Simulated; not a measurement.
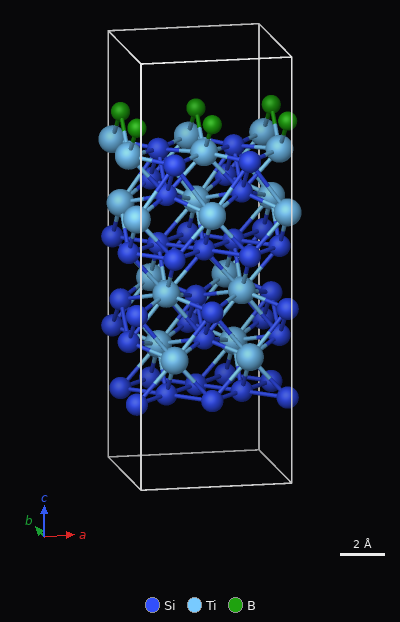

*The input geometry (ball-and-stick view of the 2 × 2 repeat of the cell, with the vacuum cut short, seen slightly off an axis). An atom can appear more than once, as a periodic image.*

**Geometry relaxation of Ti$_{4}$Si$_{8}$B (part 1 of 3)**

- system: Ti$_{4}$Si$_{8}$B (slab, 13 atoms in the cell)
- method: DFT PBEsol, scalar-relativistic, plane waves, PAW, no spin polarisation

The structure derives from a Materials Project entry. The input holds or restrains some coordinates. It belongs to a series of runs on one base structure; here: B put at a hollow Si-Si site.

## Input file
```yaml
crystal:
  lattice:
    - [3.5170496026, 0.0, 0.0]
    - [0.0, 3.5556151827, 0.0]
    - [0.0, 0.0, 30.3828910781]
  atoms:
    - { symbol: Si, position: [0.0, 0.25, 0.2797627118] }
    - { symbol: Si, position: [0.5, 0.75, 0.2800089121] }
    - { symbol: Ti, position: [0.5, 0.25, 0.3446952115] }
    - { symbol: Si, position: [0.0, 0.75, 0.3633653497] }
    - { symbol: Si, position: [0.0, 0.25, 0.4160734519] }
    - { symbol: Ti, position: [0.5, 0.75, 0.4347435901] }
    - { symbol: Si, position: [0.5, 0.25, 0.4998654146] }
    - { symbol: Si, position: [0.0, 0.75, 0.5003448697] }
    - { symbol: Ti, position: [0.0, 0.25, 0.5645982396] }
    - { symbol: Si, position: [0.5, 0.75, 0.5867983894] }
    - { symbol: Si, position: [0.5, 0.25, 0.6449272875] }
    - { symbol: Ti, position: [0.0, 0.75, 0.6497818461] }
    - { symbol: B, position: [0.0, 0.25, 0.7050761233] }
basis:
  ecutwfc: 420
kpoints:
  mp_grid: { grid: [8, 8, 1] }
hamiltonian:
  xc: pbesol
scf:
  occupations: { method: gaussian, width: 0.1 }
output:
  forces: true
  eigenvalues: true
  write_density: true
  write_potential: true
  elf: true
  volumetric_format: npy
relax:
  adjacent_minimum: "off"
  f_tol: 0.03
  max_steps: 70
  constraints: [{ sites: [0, 1, 2, 3, 4, 5] }]
efield:
  axis: 3
  dipole_correction: true
  ramp_width: 0.04
```

Launch command:
```bash
dft run input.yaml --threads 1 --pin off --max-ram 2560MiB --backend cpu --events-out ev --progress --plain --runs-dir out
```

## The program's output
```
Engine: dft, x86_64-unknown-linux-gnu
Pseudopotentials: kind: paw
Pseudopotential: Si, paw, valence charge 4, recommended cutoff 420 eV (normal), Si.paw
Pseudopotential: Ti, paw, valence charge 12, recommended cutoff 420 eV (normal), Ti.paw
Pseudopotential: B, paw, valence charge 3, recommended cutoff 420 eV (normal), B.paw
Functional definition: PBEsol
  exchange = pbesol_x
  correlation = pbesol_c
Crystal: 13 atoms, lattice volume = 379.946 Å³
Basis set: ecut = 420 eV, 7413 PW (Γ), exchange–correlation on 48×48×432 points (8 copies of the dense FFT grid, shifted against one another)
Bands: 55, of which v1, the nominal top of the filled ones, is band 42 counted from 1 (41 counted from 0)
Symmetry: 4 space group operations
Space group: Pmm2 (ITA 25), of the structure as read, at distance tolerance 7.2e-5 Å
k-points: 25 of 64
Non-local potential: Si, projectors of the file, l = 0: 2, l = 1: 2, l = 2: 2
Non-local potential: Ti, projectors of the file, l = 0: 3, l = 1: 2, l = 2: 3, l = 3: 1
Non-local potential: B, projectors of the file, l = 0: 2, l = 1: 2, l = 2: 1
PAW form: soft (Blöchl's): semilocal exchange-correlation on the pseudo side does not see the compensation charge
PAW frozen core: Si, regenerated for the run's functional, and the local potential with it (the file was generated under x = pbe(κ = 0.804, μ = 0.2195149727645171), c = pbe(β = 0.06672455060314922))
PAW frozen core: Ti, regenerated for the run's functional, and the local potential with it (the file was generated under x = pbe(κ = 0.804, μ = 0.2195149727645171), c = pbe(β = 0.06672455060314922))
PAW frozen core: B, regenerated for the run's functional, and the local potential with it (the file was generated under x = pbe(κ = 0.804, μ = 0.2195149727645171), c = pbe(β = 0.06672455060314922))
PAW one-centre angular grid: Si, 110 points (default); XC on 64 Gauss nodes
PAW one-centre angular grid: Ti, 590 points (default); XC on 64 Gauss nodes
PAW one-centre angular grid: B, 110 points (default); XC on 64 Gauss nodes
Initial density: superposition of atomic densities (neutral atoms: chi_scale 0, normalization atom), corrected by the library's trained network
Initial wavefunctions: pseudopotential atomic-orbital guess
Functional: x = pbesol(κ = 0.804, μ = 0.12345679012345678), c = pbesol(β = 0.046)
SCF iter   1: F=—  HF=-15022.192463 eV  |F-HF|=—  |Δ(HF+E_count)|=         —  Δρ=5.59e-3  dr2=1.39e0  ethr=1.77e-3  p=-0.063 e·Å  D=-3.01e-2 V/Å  ΔV_dip=0.91 eV  dr2_dipole=1.13e0  V_vac-E_F(+/−)=5.65/4.73 eV  ⟨swp⟩=9.6  Hψ=7488  notcnv=0
efield: sawtooth ramp at fractional position 0.9724 (placed from the atoms, in the widest stretch of the axis that holds none; the zero of the levels goes with the place), width 0.0400; the density the first Hamiltonian is built on has a dipole p = -0.063 e·Å; the dipole correction subtracts the counter field D = -3.01e-2 V/Å, which shifts the + side's vacuum level by +0.91 eV against the − side's; the planar-averaged density in the ramp window peaks in size at 1.0e-5 e/Å³
preconditioner: auto → LDOS  [metal: Δε(μ)=0.026 eV  Ē_g=6.132 eV  σ=0.100 eV  W_gap=0.14  n_scr=64 (ndim 8)  ℏωp=13.6 eV  f_vac=0.465  D(μ)=6.42/eV (n_scr^D=16)  β→1.0]
SCF iter   2: F=—  HF=-15022.144158 eV  |F-HF|=—  |Δ(HF+E_count)|=   4.83e-2  Δρ=2.44e-3  dr2=1.26e-1  ethr=1.67e-3  p=-0.021 e·Å  D=-1.00e-2 V/Å  ΔV_dip=0.30 eV  dr2_dipole=3.27e-2  V_vac-E_F(+/−)=5.55/5.24 eV  ⟨swp⟩=2.0  Hψ=1793  notcnv=0  defer=117
SCF iter   3: F=—  HF=-15022.138026 eV  |F-HF|=—  |Δ(HF+E_count)|=   6.13e-3  Δρ=9.21e-4  dr2=1.29e-2  ethr=1.52e-4  p=-0.028 e·Å  D=-1.34e-2 V/Å  ΔV_dip=0.41 eV  dr2_dipole=4.22e-3  V_vac-E_F(+/−)=5.59/5.18 eV  ⟨swp⟩=2.0  Hψ=1973  notcnv=0  defer=122
SCF iter   4: F=—  HF=-15022.137918 eV  |F-HF|=—  |Δ(HF+E_count)|=   1.07e-4  Δρ=4.02e-4  dr2=2.04e-3  ethr=1.56e-5  p=-0.026 e·Å  D=-1.26e-2 V/Å  ΔV_dip=0.38 eV  dr2_dipole=4.40e-6  V_vac-E_F(+/−)=5.58/5.20 eV  ⟨swp⟩=2.2  Hψ=1938  notcnv=0  defer=113
SCF iter   5: F=—  HF=-15022.137741 eV  |F-HF|=—  |Δ(HF+E_count)|=   1.78e-4  Δρ=1.35e-4  dr2=1.58e-4  ethr=2.46e-6  p=-0.027 e·Å  D=-1.27e-2 V/Å  ΔV_dip=0.39 eV  dr2_dipole=3.86e-6  V_vac-E_F(+/−)=5.59/5.20 eV  ⟨swp⟩=2.6  Hψ=1929  notcnv=0  defer=113
SCF iter   6: F=-15022.137729 eV  HF=-15022.137737 eV  |F-HF|=8.44e-6  |Δ(HF+E_count)|=   3.14e-6  Δρ=4.43e-5  dr2=1.62e-5  ethr=2.71e-8  p=-0.027 e·Å  D=-1.28e-2 V/Å  ΔV_dip=0.39 eV  dr2_dipole=1.93e-7  V_vac-E_F(+/−)=5.59/5.20 eV  ⟨swp⟩=24.0  Hψ=16102  notcnv=0
SCF 1 converged in 6 iterations: F = -15022.137729 eV  dr2 = 1.62e-5
  greatest PAW one-centre occupation: 0.999 electrons in one spin orbital (limit 2), on the Ti atom at site 11 (counted from 0), in its partial waves of l = 0
relax step   1: F+E_penalty+E_count = -15022.13772900 eV  Δ(F+E_penalty+E_count) = +0.000e0 eV  max|allowed force component| = 2.495e0 eV/Å  Δτ_max = 0.0000 Å  (6 SCF iters, dr2 threshold 2.25e-5 eV, accepted)
Initial density: handed on by an earlier stage of this run
Initial wavefunctions: those handed on with the density
SCF iter   1: F=—  HF=-15023.089712 eV  |F-HF|=—  |Δ(HF+E_count)|=         —  Δρ=1.22e-2  dr2=6.72e0  ethr=3.10e-3  p=-0.027 e·Å  D=-1.28e-2 V/Å  ΔV_dip=0.39 eV  dr2_dipole=3.40e0  V_vac-E_F(+/−)=5.67/5.28 eV  ⟨swp⟩=4.4  Hψ=2987  notcnv=0  defer=110
efield: sawtooth ramp at fractional position 0.9724 (handed on by an earlier solve), width 0.0400; the density the first Hamiltonian is built on has a dipole p = -0.027 e·Å; the dipole correction subtracts the counter field D = -1.28e-2 V/Å, which shifts the + side's vacuum level by +0.39 eV against the − side's; the planar-averaged density in the ramp window peaks in size at 3.2e-6 e/Å³
preconditioner: auto → LDOS  [metal: Δε(μ)=0.004 eV  Ē_g=6.193 eV  σ=0.100 eV  W_gap=0.02  n_scr=64 (ndim 8)  ℏωp=13.6 eV  f_vac=0.468  D(μ)=6.95/eV (n_scr^D=32)  β→1.0]
SCF iter   2: F=—  HF=-15022.991258 eV  |F-HF|=—  |Δ(HF+E_count)|=   9.85e-2  Δρ=1.11e-2  dr2=3.16e0  ethr=3.10e-3  p=-0.036 e·Å  D=-1.71e-2 V/Å  ΔV_dip=0.52 eV  dr2_dipole=1.15e0  V_vac-E_F(+/−)=5.69/5.17 eV  ⟨swp⟩=3.1  Hψ=2404  notcnv=0  defer=106
SCF iter   3: F=—  HF=-15022.801428 eV  |F-HF|=—  |Δ(HF+E_count)|=   1.90e-1  Δρ=1.19e-3  dr2=2.76e-2  ethr=3.10e-3  p=-0.036 e·Å  D=-1.72e-2 V/Å  ΔV_dip=0.52 eV  dr2_dipole=1.10e-2  V_vac-E_F(+/−)=5.74/5.22 eV  ⟨swp⟩=2.0  Hψ=2042  notcnv=0  defer=102
SCF iter   4: F=—  HF=-15022.797172 eV  |F-HF|=—  |Δ(HF+E_count)|=   4.26e-3  Δρ=4.74e-4  dr2=2.52e-3  ethr=3.33e-5  p=-0.035 e·Å  D=-1.68e-2 V/Å  ΔV_dip=0.51 eV  dr2_dipole=3.07e-4  V_vac-E_F(+/−)=5.72/5.21 eV  ⟨swp⟩=2.8  Hψ=2307  notcnv=0  defer=110
SCF iter   5: F=—  HF=-15022.797147 eV  |F-HF|=—  |Δ(HF+E_count)|=   2.55e-5  Δρ=2.16e-4  dr2=1.04e-3  ethr=3.04e-6  p=-0.034 e·Å  D=-1.64e-2 V/Å  ΔV_dip=0.50 eV  dr2_dipole=4.72e-4  V_vac-E_F(+/−)=5.71/5.21 eV  ⟨swp⟩=2.0  Hψ=1862  notcnv=0  defer=110
SCF iter   6: F=-15022.797073 eV  HF=-15022.797114 eV  |F-HF|=4.13e-5  |Δ(HF+E_count)|=   3.28e-5  Δρ=5.94e-5  dr2=4.28e-5  ethr=1.20e-7  p=-0.034 e·Å  D=-1.64e-2 V/Å  ΔV_dip=0.50 eV  dr2_dipole=1.09e-5  V_vac-E_F(+/−)=5.71/5.21 eV  ⟨swp⟩=26.8  Hψ=17509  notcnv=0
SCF 2 converged in 6 iterations: F = -15022.797073 eV  dr2 = 4.28e-5
  Residual-converged pass: ⟨swp⟩=1.1  Hψ=1478  notcnv=0  max |occ|·‖R‖ = 7.0e-9 eV (tolerance 1.0e-8 eV)  dr2=4.28e-5  dr2_onsite=5.46e-7  max |Δocc| = 2.3e-10
relax step   2: F+E_penalty+E_count = -15022.79707287 eV  Δ(F+E_penalty+E_count) = -6.593e-1 eV  max|allowed force component| = 2.070e0 eV/Å  Δτ_max = 0.1949 Å  (6 SCF iters, dr2 threshold 1.00e-4 eV, accepted)
SCF iter   1: F=—  HF=-15023.339429 eV  |F-HF|=—  |Δ(HF+E_count)|=         —  Δρ=1.01e-2  dr2=4.64e0  ethr=3.10e-3  p=-0.034 e·Å  D=-1.64e-2 V/Å  ΔV_dip=0.50 eV  dr2_dipole=2.45e0  V_vac-E_F(+/−)=5.78/5.28 eV  ⟨swp⟩=4.2  Hψ=2964  notcnv=0  defer=106
efield: sawtooth ramp at fractional position 0.9724 (handed on by an earlier solve), width 0.0400; the density the first Hamiltonian is built on has a dipole p = -0.034 e·Å; the dipole correction subtracts the counter field D = -1.64e-2 V/Å, which shifts the + side's vacuum level by +0.50 eV against the − side's; the planar-averaged density in the ramp window peaks in size at 2.1e-6 e/Å³
preconditioner: auto → LDOS  [metal: Δε(μ)=0.005 eV  Ē_g=6.247 eV  σ=0.100 eV  W_gap=0.03  n_scr=64 (ndim 8)  ℏωp=13.6 eV  f_vac=0.474  D(μ)=6.76/eV (n_scr^D=24)  β→1.0]
SCF iter   2: F=—  HF=-15023.217431 eV  |F-HF|=—  |Δ(HF+E_count)|=   1.22e-1  Δρ=5.34e-3  dr2=3.62e-1  ethr=3.10e-3  p=-0.041 e·Å  D=-1.95e-2 V/Å  ΔV_dip=0.59 eV  dr2_dipole=1.25e-2  V_vac-E_F(+/−)=5.81/5.22 eV  ⟨swp⟩=2.0  Hψ=2250  notcnv=0  defer=120
SCF iter   3: F=—  HF=-15023.182860 eV  |F-HF|=—  |Δ(HF+E_count)|=   3.46e-2  Δρ=1.85e-3  dr2=5.53e-2  ethr=4.36e-4  p=-0.045 e·Å  D=-2.16e-2 V/Å  ΔV_dip=0.66 eV  dr2_dipole=9.23e-4  V_vac-E_F(+/−)=5.87/5.21 eV  ⟨swp⟩=2.8  Hψ=2434  notcnv=0  defer=129
SCF iter   4: F=—  HF=-15023.174892 eV  |F-HF|=—  |Δ(HF+E_count)|=   7.97e-3  Δρ=3.38e-4  dr2=2.93e-3  ethr=6.67e-5  p=-0.045 e·Å  D=-2.16e-2 V/Å  ΔV_dip=0.66 eV  dr2_dipole=8.38e-4  V_vac-E_F(+/−)=5.87/5.21 eV  ⟨swp⟩=2.3  Hψ=2075  notcnv=0  defer=125
SCF iter   5: F=—  HF=-15023.174888 eV  |F-HF|=—  |Δ(HF+E_count)|=   3.96e-6  Δρ=1.18e-4  dr2=1.41e-4  ethr=3.53e-6  p=-0.045 e·Å  D=-2.14e-2 V/Å  ΔV_dip=0.65 eV  dr2_dipole=4.80e-5  V_vac-E_F(+/−)=5.86/5.21 eV  ⟨swp⟩=2.0  Hψ=1894  notcnv=0  defer=125
SCF iter   6: F=-15023.174910 eV  HF=-15023.174918 eV  |F-HF|=7.58e-6  |Δ(HF+E_count)|=   2.97e-5  Δρ=3.37e-5  dr2=1.06e-5  ethr=1.20e-7  p=-0.045 e·Å  D=-2.12e-2 V/Å  ΔV_dip=0.65 eV  dr2_dipole=3.68e-6  V_vac-E_F(+/−)=5.86/5.21 eV  ⟨swp⟩=25.8  Hψ=16518  notcnv=0
SCF 3 converged in 6 iterations: F = -15023.174910 eV  dr2 = 1.06e-5
relax step   3: F+E_penalty+E_count = -15023.17491001 eV  Δ(F+E_penalty+E_count) = -3.778e-1 eV  max|allowed force component| = 1.049e0 eV/Å  Δτ_max = 0.1986 Å  (6 SCF iters, dr2 threshold 1.00e-4 eV, accepted)
SCF iter   1: F=—  HF=-15023.490622 eV  |F-HF|=—  |Δ(HF+E_count)|=         —  Δρ=8.25e-3  dr2=2.82e0  ethr=3.10e-3  p=-0.045 e·Å  D=-2.12e-2 V/Å  ΔV_dip=0.65 eV  dr2_dipole=1.42e0  V_vac-E_F(+/−)=5.93/5.28 eV  ⟨swp⟩=4.2  Hψ=3473  notcnv=0  defer=75
efield: sawtooth ramp at fractional position 0.9724 (handed on by an earlier solve), width 0.0400; the density the first Hamiltonian is built on has a dipole p = -0.045 e·Å; the dipole correction subtracts the counter field D = -2.12e-2 V/Å, which shifts the + side's vacuum level by +0.65 eV against the − side's; the planar-averaged density in the ramp window peaks in size at 3.1e-6 e/Å³
preconditioner: auto → LDOS  [metal: Δε(μ)=0.016 eV  Ē_g=6.291 eV  σ=0.100 eV  W_gap=0.09  n_scr=64 (ndim 8)  ℏωp=13.6 eV  f_vac=0.480  D(μ)=6.24/eV (n_scr^D=16)  β→1.0]
SCF iter   2: F=—  HF=-15023.417245 eV  |F-HF|=—  |Δ(HF+E_count)|=   7.34e-2  Δρ=4.06e-3  dr2=2.84e-1  ethr=3.10e-3  p=-0.025 e·Å  D=-1.21e-2 V/Å  ΔV_dip=0.37 eV  dr2_dipole=7.40e-2  V_vac-E_F(+/−)=5.57/5.20 eV  ⟨swp⟩=2.0  Hψ=2096  notcnv=0  defer=84
SCF iter   3: F=—  HF=-15023.390807 eV  |F-HF|=—  |Δ(HF+E_count)|=   2.64e-2  Δρ=6.17e-4  dr2=7.04e-3  ethr=3.43e-4  p=-0.040 e·Å  D=-1.89e-2 V/Å  ΔV_dip=0.58 eV  dr2_dipole=1.90e-3  V_vac-E_F(+/−)=5.79/5.21 eV  ⟨swp⟩=2.4  Hψ=1982  notcnv=0  defer=108
SCF iter   4: F=—  HF=-15023.391046 eV  |F-HF|=—  |Δ(HF+E_count)|=   2.39e-4  Δρ=1.84e-4  dr2=3.96e-4  ethr=8.48e-6  p=-0.039 e·Å  D=-1.84e-2 V/Å  ΔV_dip=0.56 eV  dr2_dipole=1.45e-4  V_vac-E_F(+/−)=5.77/5.21 eV  ⟨swp⟩=2.4  Hψ=2152  notcnv=0  defer=103
SCF iter   5: F=-15023.391037 eV  HF=-15023.391081 eV  |F-HF|=4.46e-5  |Δ(HF+E_count)|=   3.49e-5  Δρ=7.36e-5  dr2=5.69e-5  ethr=1.20e-7  p=-0.039 e·Å  D=-1.85e-2 V/Å  ΔV_dip=0.56 eV  dr2_dipole=4.98e-6  V_vac-E_F(+/−)=5.77/5.20 eV  ⟨swp⟩=24.9  Hψ=16550  notcnv=0
SCF 4 converged in 5 iterations: F = -15023.391037 eV  dr2 = 5.69e-5
  Residual-converged pass: ⟨swp⟩=1.0  Hψ=1476  notcnv=0  max |occ|·‖R‖ = 7.0e-9 eV (tolerance 1.0e-8 eV)  dr2=5.69e-5  dr2_onsite=1.06e-6  max |Δocc| = 1.5e-10
relax step   4: F+E_penalty+E_count = -15023.39103653 eV  Δ(F+E_penalty+E_count) = -2.161e-1 eV  max|allowed force component| = 8.323e-1 eV/Å  Δτ_max = 0.1946 Å  (5 SCF iters, dr2 threshold 1.00e-4 eV, accepted)
iter 1 solved again at ethr=2.99e-4 eV; its pass at ethr=3.10e-3 eV (dr2=2.48e-1 eV) is discarded
```

Run time: the PBEsol relaxation behind this (13 atoms in its input) took 7 min of wall time on one thread of Intel Xeon Platinum 8375C (Ice Lake), with a peak memory of 0.8 GiB. The host was shared, so the time is rough. The program was a development build.
